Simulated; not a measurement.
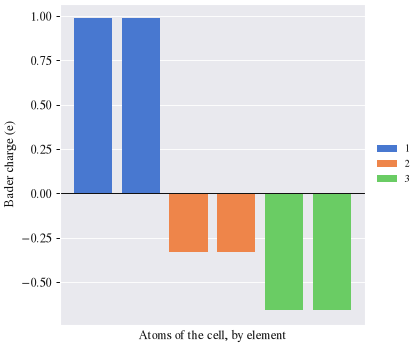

Bader charges of the atoms (positive: electrons lost).

System: NbSiAs, space group P4/nmm, 6 atoms in the cell.

Method: DFT PBEsol, scalar-relativistic, plane waves, PAW, no spin polarisation, 10×10×6 k mesh, 420 eV cutoff, Gaussian smearing of 0.1 eV.

> Which number is which element?

1 is Nb; 2 is Si; 3 is As. The Bader charges are Nb +0.99 e, Si −0.33 e and As −0.66 e.

Run time: a run of the PBEsol single point behind this (6 atoms in its input) needed 84 s of wall time on one thread of Arm Neoverse V2, with a peak memory of 0.7 GiB. The host was shared, and the program was a development build.
